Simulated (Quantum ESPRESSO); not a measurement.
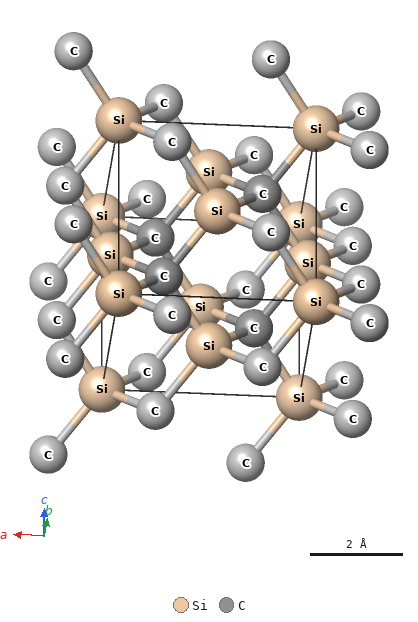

**Figure 1.** The structure (ball-and-stick view of the cell 4 times as large as that of the calculation, set on its symmetry axes, seen at an oblique angle; neighbours outside the cell are drawn fainter). Near neighbours in the crystal (not all of them lie inside the picture): Si has 4 C at 1.87 Å; C has 4 Si at 1.87 Å.

# Single-point calculation of SiC

The run: single-point calculation of SiC (2 atoms in the cell). Method and program: Kohn-Sham DFT of a periodic cell, PBE, SSSP 1.3 efficiency PBE, no spin polarisation (Quantum ESPRESSO 7.5).

The structure derives from an entry of the Crystallography Open Database. The volume is scaled by 0.98.

**Log**
```
This program is part of the open-source Quantum ESPRESSO suite
     for quantum simulation of materials; please cite
         "P. Giannozzi et al., J. Phys.:Condens. Matter 21 395502 (2009);
         "P. Giannozzi et al., J. Phys.:Condens. Matter 29 465901 (2017);
         "P. Giannozzi et al., J. Chem. Phys. 152 154105 (2020);
          URL
     in publications or presentations arising from this work. More details at

     file C.pbe-n-kjpaw_psl.1.0.0.UPF: wavefunction(s)  2S 2P renormalized
     Message from routine setup:
     using ibrav=0 with symmetry is DISCOURAGED, use correct ibrav instead

     Subspace diagonalization in iterative solution of the eigenvalue problem:
     a serial algorithm will be used

     G-vector sticks info
     --------------------
     sticks:   dense  smooth     PW     G-vecs:    dense   smooth      PW
     Sum        1027     511    163                21331     7631    1363

     Using Slab Decomposition

     bravais-lattice index     =            0
     lattice parameter (alat)  =       5.7842  a.u.
     unit-cell volume          =     136.8436 (a.u.)^3
     number of atoms/cell      =            2
     number of atomic types    =            2
     number of electrons       =         8.00
     number of Kohn-Sham states=            9
     kinetic-energy cutoff     =      55.0000  Ry
     charge density cutoff     =     440.0000  Ry
     scf convergence threshold =      4.0E-10
     mixing beta               =       0.5000
     number of iterations used =            8  plain     mixing
     Exchange-correlation= SLA  PW   PBX  PBC
                           (   1   4   3   4   0   0   0)

     celldm(1)=   5.784242  celldm(2)=   0.000000  celldm(3)=   0.000000
     celldm(4)=   0.000000  celldm(5)=   0.000000  celldm(6)=   0.000000

     crystal axes: (cart. coord. in units of alat)
               a(1) = (   0.000000   0.707107   0.707107 )
               a(2) = (   0.707107   0.000000   0.707107 )
               a(3) = (   0.707107   0.707107   0.000000 )

     reciprocal axes: (cart. coord. in units 2 pi/alat)
               b(1) = ( -0.707107  0.707107  0.707107 )
               b(2) = (  0.707107 -0.707107  0.707107 )
               b(3) = (  0.707107  0.707107 -0.707107 )

     PseudoPot. # 1 for Si read from file:
     Si.pbe-n-rrkjus_psl.1.0.0.UPF
     Pseudo is Ultrasoft + core correction, Zval =  4.0
     Generated using "atomic" code by A. Dal Corso  v.5.1
     Using radial grid of 1141 points,  6 beta functions with:
                l(1) =   0
                l(2) =   0
                l(3) =   1
                l(4) =   1
                l(5) =   2
                l(6) =   2
     Q(r) pseudized with 0 coefficients

     PseudoPot. # 2 for C  read from file:
     C.pbe-n-kjpaw_psl.1.0.0.UPF
     Pseudo is Projector augmented-wave + core cor, Zval =  4.0
     Generated using "atomic" code by A. Dal Corso  v.5.1
     Shape of augmentation charge: PSQ
     Using radial grid of 1073 points,  4 beta functions with:
                l(1) =   0
                l(2) =   0
                l(3) =   1
                l(4) =   1
     Q(r) pseudized with 0 coefficients

     atomic species   valence    mass     pseudopotential
     Si                4.00    28.08500     Si( 1.00)
     C                 4.00    12.01100     C ( 1.00)

     24 Sym. Ops. (no inversion) found

   Cartesian axes

     site n.     atom                  positions (alat units)
         1        Si     tau(   1) = (   0.0000000   0.0000000   0.0000000  )
         2        C      tau(   2) = (   1.0606602   1.0606602   1.0606602  )

     number of k points=    47  Fermi-Dirac smearing, width (Ry)=  0.0037
                       cart. coord. in units 2pi/alat
        k(    1) = (   0.0000000   0.0000000   0.0000000), wk =   0.0020000
        k(    2) = (   0.0707107   0.0707107  -0.0707107), wk =   0.0160000
        k(    3) = (   0.1414214   0.1414214  -0.1414214), wk =   0.0160000
        k(    4) = (   0.2121320   0.2121320  -0.2121320), wk =   0.0160000
        k(    5) = (   0.2828427   0.2828427  -0.2828427), wk =   0.0160000
        k(    6) = (  -0.3535534  -0.3535534   0.3535534), wk =   0.0080000
        k(    7) = (   0.1414214   0.0000000   0.0000000), wk =   0.0120000
        k(    8) = (   0.2121320   0.0707107  -0.0707107), wk =   0.0480000
        k(    9) = (   0.2828427   0.1414214  -0.1414214), wk =   0.0480000
        k(   10) = (   0.3535534   0.2121320  -0.2121320), wk =   0.0480000
        k(   11) = (  -0.2828427  -0.4242641   0.4242641), wk =   0.0480000
        k(   12) = (  -0.2121320  -0.3535534   0.3535534), wk =   0.0480000
        k(   13) = (  -0.1414214  -0.2828427   0.2828427), wk =   0.0480000
        k(   14) = (  -0.0707107  -0.2121320   0.2121320), wk =   0.0480000
        k(   15) = (   0.0000000  -0.1414214   0.1414214), wk =   0.0240000
        k(   16) = (   0.2828427   0.0000000   0.0000000), wk =   0.0120000
        k(   17) = (   0.3535534   0.0707107  -0.0707107), wk =   0.0480000
        k(   18) = (   0.4242641   0.1414214  -0.1414214), wk =   0.0480000
        k(   19) = (  -0.2121320  -0.4949747   0.4949747), wk =   0.0480000
        k(   20) = (  -0.1414214  -0.4242641   0.4242641), wk =   0.0480000
        k(   21) = (  -0.0707107  -0.3535534   0.3535534), wk =   0.0480000
        k(   22) = (   0.0000000  -0.2828427   0.2828427), wk =   0.0240000
        k(   23) = (   0.4242641   0.0000000   0.0000000), wk =   0.0120000
        k(   24) = (   0.4949747   0.0707107  -0.0707107), wk =   0.0480000
        k(   25) = (  -0.1414214  -0.5656854   0.5656854), wk =   0.0480000
        k(   26) = (  -0.0707107  -0.4949747   0.4949747), wk =   0.0480000
        k(   27) = (  -0.0000000  -0.4242641   0.4242641), wk =   0.0240000
        k(   28) = (   0.5656854   0.0000000   0.0000000), wk =   0.0120000
        k(   29) = (  -0.0707107  -0.6363961   0.6363961), wk =   0.0480000
        k(   30) = (   0.0000000  -0.5656854   0.5656854), wk =   0.0240000
        k(   31) = (  -0.7071068   0.0000000   0.0000000), wk =   0.0060000
        k(   32) = (   0.2828427   0.1414214   0.0000000), wk =   0.0480000
        k(   33) = (   0.3535534   0.2121320  -0.0707107), wk =   0.0960000
        k(   34) = (  -0.2828427  -0.4242641   0.5656854), wk =   0.0960000
        k(   35) = (  -0.2121320  -0.3535534   0.4949747), wk =   0.0480000
        k(   36) = (   0.4242641   0.1414214  -0.0000000), wk =   0.0480000
        k(   37) = (  -0.2121320  -0.4949747   0.6363961), wk =   0.0960000
        k(   38) = (  -0.1414214  -0.4242641   0.5656854), wk =   0.0960000
        k(   39) = (  -0.0707107  -0.3535534   0.4949747), wk =   0.0960000
        k(   40) = (   0.0000000  -0.2828427   0.4242641), wk =   0.0480000
        k(   41) = (  -0.1414214  -0.5656854   0.7071068), wk =   0.0480000
        k(   42) = (  -0.0707107  -0.4949747   0.6363961), wk =   0.0960000
        k(   43) = (  -0.0000000  -0.4242641   0.5656854), wk =   0.0480000
        k(   44) = (  -0.7071068   0.1414214   0.0000000), wk =   0.0240000
        k(   45) = (  -0.1414214  -0.4242641   0.7071068), wk =   0.0480000
        k(   46) = (  -0.0707107  -0.3535534   0.6363961), wk =   0.0480000
        k(   47) = (  -0.7071068   0.2828427   0.0000000), wk =   0.0240000

     Dense  grid:    21331 G-vectors     FFT dimensions: (  40,  40,  40)

     Smooth grid:     7631 G-vectors     FFT dimensions: (  27,  27,  27)

     Initial potential from superposition of free atoms

     starting charge       7.9994, renormalised to       8.0000
     Starting wfcs are    8 randomized atomic wfcs +    1 random wfcs
     Checking if some PAW data can be deallocated...

     Self-consistent Calculation

     iteration #  1     ecut=    55.00 Ry     beta= 0.50
     Davidson diagonalization with overlap
     ethr =  1.00E-02,  avg # of iterations =  5.6

     total energy              =     -29.78109639 Ry
     estimated scf accuracy    <       0.44963159 Ry

     iteration #  2     ecut=    55.00 Ry     beta= 0.50
     Davidson diagonalization with overlap
     ethr =  5.62E-03,  avg # of iterations =  1.6

     total energy              =     -29.88869073 Ry
     estimated scf accuracy    <       0.02315663 Ry

     iteration #  3     ecut=    55.00 Ry     beta= 0.50
     Davidson diagonalization with overlap
     ethr =  2.89E-04,  avg # of iterations =  2.2

     total energy              =     -29.89166923 Ry
     estimated scf accuracy    <       0.00323037 Ry

     iteration #  4     ecut=    55.00 Ry     beta= 0.50
     Davidson diagonalization with overlap
     ethr =  4.04E-05,  avg # of iterations =  2.0

     total energy              =     -29.89182313 Ry
     estimated scf accuracy    <       0.00030843 Ry

     iteration #  5     ecut=    55.00 Ry     beta= 0.50
     Davidson diagonalization with overlap
     ethr =  3.86E-06,  avg # of iterations =  3.9

     total energy              =     -29.89186627 Ry
     estimated scf accuracy    <       0.00000895 Ry

     iteration #  6     ecut=    55.00 Ry     beta= 0.50
     Davidson diagonalization with overlap
     ethr =  1.12E-07,  avg # of iterations =  2.1

     total energy              =     -29.89186894 Ry
     estimated scf accuracy    <       0.00000018 Ry

     iteration #  7     ecut=    55.00 Ry     beta= 0.50
     Davidson diagonalization with overlap
     ethr =  2.24E-09,  avg # of iterations =  1.9

     total energy              =     -29.89186900 Ry
     estimated scf accuracy    <       0.00000004 Ry

     iteration #  8     ecut=    55.00 Ry     beta= 0.50
     Davidson diagonalization with overlap
     ethr =  4.87E-10,  avg # of iterations =  2.0

     total energy              =     -29.89186901 Ry
     estimated scf accuracy    <          1.2E-09 Ry

     iteration #  9     ecut=    55.00 Ry     beta= 0.50
     Davidson diagonalization with overlap
     ethr =  1.44E-11,  avg # of iterations =  2.5

     End of self-consistent calculation

          k = 0.0000 0.0000 0.0000 (   941 PWs)   bands (ev):

    -5.8457   9.7253   9.7253   9.7253  16.1989  17.1717  17.1717  17.1717
    24.3488

          k = 0.0707 0.0707-0.0707 (   932 PWs)   bands (ev):

    -5.6473   8.7125   9.5908   9.5908  16.4273  17.4176  17.4176  17.4774
    23.3911

          k = 0.1414 0.1414-0.1414 (   938 PWs)   bands (ev):

    -5.0605   6.5716   9.2821   9.2821  16.1098  17.7722  17.7722  18.7013
    22.7251

          k = 0.2121 0.2121-0.2121 (   941 PWs)   bands (ev):

    -4.1205   4.2275   8.9640   8.9640  15.6993  17.6081  17.6081  19.6480
    23.5776

          k = 0.2828 0.2828-0.2828 (   941 PWs)   bands (ev):

    -2.9537   2.1382   8.7439   8.7439  15.4306  17.2093  17.2093  19.9034
    25.6868

          k =-0.3536-0.3536 0.3536 (   960 PWs)   bands (ev):

    -2.2038   1.0699   8.6668   8.6668  15.3406  17.0345  17.0345  19.8982
    26.1689

          k = 0.1414 0.0000 0.0000 (   937 PWs)   bands (ev):

    -5.5811   8.9762   9.2462   9.2462  16.3418  16.9846  17.8872  17.8872
    21.9567

          k = 0.2121 0.0707-0.0707 (   935 PWs)   bands (ev):

    -5.1234   7.3041   8.8115   9.1015  15.9806  17.3423  18.4914  18.5157
    21.2599

          k = 0.2828 0.1414-0.1414 (   944 PWs)   bands (ev):

    -4.2984   5.0719   8.4696   8.7303  15.6896  17.5086  18.5971  18.8476
    22.1739

          k = 0.3536 0.2121-0.2121 (   931 PWs)   bands (ev):

    -3.1871   2.9052   8.2808   8.3145  15.4415  17.0912  18.1348  19.9510
    23.3594

          k =-0.2828-0.4243 0.4243 (   940 PWs)   bands (ev):

    -2.1619   1.3714   7.9151   8.3715  15.4265  16.8212  17.6791  20.6059
    24.8402

          k =-0.2121-0.3536 0.3536 (   942 PWs)   bands (ev):

    -2.4359   1.7502   7.7244   8.6194  15.6793  16.8577  17.5030  20.5979
    25.0030

          k =-0.1414-0.2828 0.2828 (   941 PWs)   bands (ev):

    -3.5802   3.5976   7.7618   8.9969  16.0760  17.2547  17.6200  19.9606
    22.7802

          k =-0.0707-0.2121 0.2121 (   940 PWs)   bands (ev):

    -4.6124   5.8121   8.0601   9.3951  16.5118  17.6429  17.7308  18.9851
    21.5600

          k = 0.0000-0.1414 0.1414 (   931 PWs)   bands (ev):

    -5.3192   7.7658   8.7158   9.6469  16.8024  17.1598  17.4817  18.4767
    21.9337

          k = 0.2828 0.0000 0.0000 (   942 PWs)   bands (ev):

    -4.7978   7.3401   8.2599   8.2599  14.7826  16.9405  19.5369  19.5369
    20.7502

          k = 0.3536 0.0707-0.0707 (   944 PWs)   bands (ev):

    -4.1004   5.7805   7.8089   7.8391  14.2555  16.6502  19.6066  20.1151
    22.1140

          k = 0.4243 0.1414-0.1414 (   933 PWs)   bands (ev):

    -3.0882   3.8353   7.1011   7.6505  14.0878  17.4213  19.4605  19.8786
    23.3915

          k =-0.2121-0.4950 0.4950 (   942 PWs)   bands (ev):

    -1.9852   2.1530   6.4143   7.7253  14.1559  18.1118  19.3281  20.2392
    23.7766

          k =-0.1414-0.4243 0.4243 (   941 PWs)   bands (ev):

    -1.7410   1.8360   5.9611   8.0466  14.5906  18.1542  18.8776  21.1208
    24.1717

          k =-0.0707-0.3536 0.3536 (   939 PWs)   bands (ev):

    -2.7255   3.2464   5.8701   8.5458  15.3883  18.1456  18.5976  20.2131
    22.5847

          k = 0.0000-0.2828 0.2828 (   945 PWs)   bands (ev):

    -3.8055   4.8876   6.4650   9.0767  16.3886  17.9054  18.2324  19.0620
    21.3459

          k = 0.4243 0.0000 0.0000 (   946 PWs)   bands (ev):

    -3.5362   5.3568   7.3298   7.3298  12.9248  15.4188  21.4542  21.4542
    22.3802

          k = 0.4950 0.0707-0.0707 (   943 PWs)   bands (ev):

    -2.6515   4.1163   6.5284   7.0641  12.6099  15.4363  21.5618  21.8444
    23.7296

          k =-0.1414-0.5657 0.5657 (   945 PWs)   bands (ev):

    -1.6070   2.8629   5.3110   7.0852  12.8571  16.7714  21.3604  21.4339
    24.0749

          k =-0.0707-0.4950 0.4950 (   953 PWs)   bands (ev):

    -1.0479   2.3102   4.4141   7.3885  13.3771  18.5676  20.7634  21.3714
    23.1901

          k =-0.0000-0.4243 0.4243 (   945 PWs)   bands (ev):

    -1.7016   2.9286   4.3859   7.9203  14.2370  19.2663  19.8594  20.7663
    23.3667

          k = 0.5657 0.0000 0.0000 (   942 PWs)   bands (ev):

    -1.9203   3.2373   6.7100   6.7100  11.5437  14.4376  23.1796  23.1796
    24.0731

          k =-0.0707-0.6364 0.6364 (   950 PWs)   bands (ev):

    -1.0698   2.3681   5.8364   6.6481  11.7179  14.8337  23.2693  23.2828
    24.4247

          k = 0.0000-0.5657 0.5657 (   951 PWs)   bands (ev):

    -0.6620   2.2446   4.5063   6.8865  12.4407  16.5347  22.4008  22.8962
    23.4413

          k =-0.7071 0.0000 0.0000 (   950 PWs)   bands (ev):

    -0.7328   1.8588   6.4952   6.4952  11.0626  14.1192  23.9783  23.9783
    24.7804

          k = 0.2828 0.1414 0.0000 (   946 PWs)   bands (ev):

    -4.5454   6.2673   7.6476   8.9474  15.6430  17.5516  18.4205  19.0921
    21.4763

          k = 0.3536 0.2121-0.0707 (   947 PWs)   bands (ev):

    -3.6228   4.4497   6.9564   8.5374  15.4890  17.5842  18.5452  19.4184
    22.3875

          k =-0.2828-0.4243 0.5657 (   940 PWs)   bands (ev):

    -2.4878   2.5436   6.7291   8.0792  15.2957  17.0635  19.1364  20.1627
    23.5114

          k =-0.2121-0.3536 0.4950 (   942 PWs)   bands (ev):

    -1.7727   1.5469   6.6898   7.8776  15.2251  16.8450  19.0843  21.0225
    24.0444

          k = 0.4243 0.1414-0.0000 (   947 PWs)   bands (ev):

    -3.3058   4.7877   6.6588   7.5711  13.8878  16.4180  19.6088  21.2320
    22.9167

          k =-0.2121-0.4950 0.6364 (   941 PWs)   bands (ev):

    -2.2558   3.3737   5.8552   7.0800  14.0551  17.3166  19.1928  21.5397
    23.6340

          k =-0.1414-0.4243 0.5657 (   948 PWs)   bands (ev):

    -1.3394   2.2044   5.2819   6.9998  14.3500  17.9904  19.8182  21.3393
    23.1605

          k =-0.0707-0.3536 0.4950 (   946 PWs)   bands (ev):

    -1.5990   2.5456   4.9974   7.3615  14.8328  17.8542  20.1467  20.8730
    23.0794

          k = 0.0000-0.2828 0.4243 (   937 PWs)   bands (ev):

    -2.6481   3.7500   5.4158   7.9741  15.3644  17.7547  18.7330  20.5137
    22.7629

          k =-0.1414-0.5657 0.7071 (   944 PWs)   bands (ev):

    -1.7442   3.1912   6.0170   6.3577  12.6647  15.5522  21.3138  23.1618
    24.0014

          k =-0.0707-0.4950 0.6364 (   943 PWs)   bands (ev):

    -0.8866   2.5233   4.7986   6.2635  13.3153  16.8870  20.7613  22.8698
    23.5950

          k =-0.0000-0.4243 0.5657 (   946 PWs)   bands (ev):

    -0.8360   2.5979   4.0461   6.6719  14.0266  18.5160  20.4012  21.3140
    23.0970

          k =-0.7071 0.1414 0.0000 (   956 PWs)   bands (ev):

    -0.6547   2.0682   5.8518   5.8667  12.2555  15.2657  22.5213  23.8286
    24.0484

          k =-0.1414-0.4243 0.7071 (   940 PWs)   bands (ev):

    -1.2932   2.9362   4.8070   6.2034  14.6745  18.1251  18.6878  22.2271
    23.3584

          k =-0.0707-0.3536 0.6364 (   938 PWs)   bands (ev):

    -0.7564   2.5828   4.4755   5.8087  14.9078  18.3619  19.7854  20.6135
    23.5878

          k =-0.7071 0.2828 0.0000 (   942 PWs)   bands (ev):

    -0.5166   2.5502   4.8412   5.0709  14.4383  17.9185  19.9248  21.1126
    24.1664

     the Fermi energy is    10.4137 ev

!    total energy              =     -29.89186901 Ry
     estimated scf accuracy    <          1.5E-10 Ry
     smearing contrib. (-TS)   =      -0.00000000 Ry
     internal energy E=F+TS    =     -29.89186901 Ry

     The total energy is F=E-TS. E is the sum of the following terms:
     one-electron contribution =       6.03355096 Ry
     hartree contribution      =       2.31793351 Ry
     xc contribution           =     -11.00515416 Ry
     ewald contribution        =     -21.07265323 Ry
     one-center paw contrib.   =      -6.16554609 Ry

     convergence has been achieved in   9 iterations

     Forces acting on atoms (cartesian axes, Ry/au):

     atom    1 type  1   force =     0.00000000   -0.00000000    0.00000000
     atom    2 type  2   force =    -0.00000000    0.00000000   -0.00000000

     Total force =     0.000000     Total SCF correction =     0.000000

     Computing stress (Cartesian axis) and pressure

          total   stress  (Ry/bohr**3)                   (kbar)     P=       82.21
   0.00055886   0.00000000  -0.00000000           82.21        0.00       -0.00
   0.00000000   0.00055886  -0.00000000            0.00       82.21       -0.00
   0.00000000  -0.00000000   0.00055886            0.00       -0.00       82.21

=------------------------------------------------------------------------------=
   JOB DONE.
=------------------------------------------------------------------------------=
```

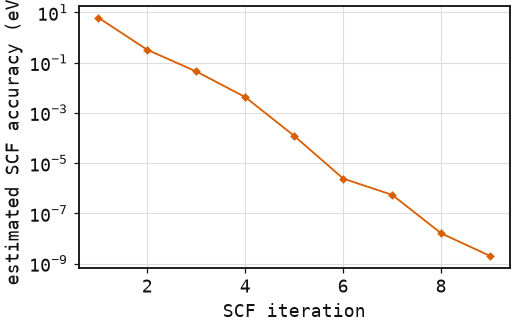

**Figure 2.** Convergence of the self-consistent field: estimated SCF accuracy against the iteration. The field takes 9 iterations in all.

This output came from the following input.

**The input**
```
&CONTROL
  calculation = 'scf'
  prefix = 'pwscf'
  outdir = './tmp'
  pseudo_dir = './pseudo'
  tprnfor = .true.
  tstress = .true.
  disk_io = 'nowf'
/
&SYSTEM
  ibrav = 0
  nat = 2
  ntyp = 2
  ecutwfc = 55
  ecutrho = 440
  nbnd = 9
  occupations = 'smearing'
  smearing = 'fd'
  degauss = 0.00367493
/
&ELECTRONS
  conv_thr = 4d-10
  electron_maxstep = 120
  mixing_beta = 0.5
/
ATOMIC_SPECIES
Si    28.0850 Si.pbe-n-rrkjus_psl.1.0.0.UPF
C     12.0110 C.pbe-n-kjpaw_psl.1.0.0.UPF
CELL_PARAMETERS angstrom
   0.0000000000    2.1643753983    2.1643753983
   2.1643753983    0.0000000000    2.1643753983
   2.1643753983    2.1643753983    0.0000000000
ATOMIC_POSITIONS crystal
Si     0.0000000000    0.0000000000    0.0000000000
C      0.7500000000    0.7500000000    0.7500000000
K_POINTS automatic
10 10 10 0 0 0
```

Launched with:
```bash
OMP_NUM_THREADS=1 pw.x -in pw.in > pw.out
```

**Results in brief**

```csv
quantity,value
outcome,converged
space group (tolerance 0.01 Å),F-43m (216)
electrons treated,8
free energy,−406.6996 eV
Fermi energy,10.414 eV
gap on the k-point mesh,1.34 eV
pressure,8.22 GPa
largest force (length of the vector),under 0.001 eV/Å
hardware,"1 thread of Intel Xeon (Granite Rapids), 192 GiB of memory available, shared host"
wall time,7.6 s
peak memory,0.14 GiB
```

**Remarks**

The cell is under a pressure of 8.2 GPa at this level, so it is not at its volume of zero pressure.
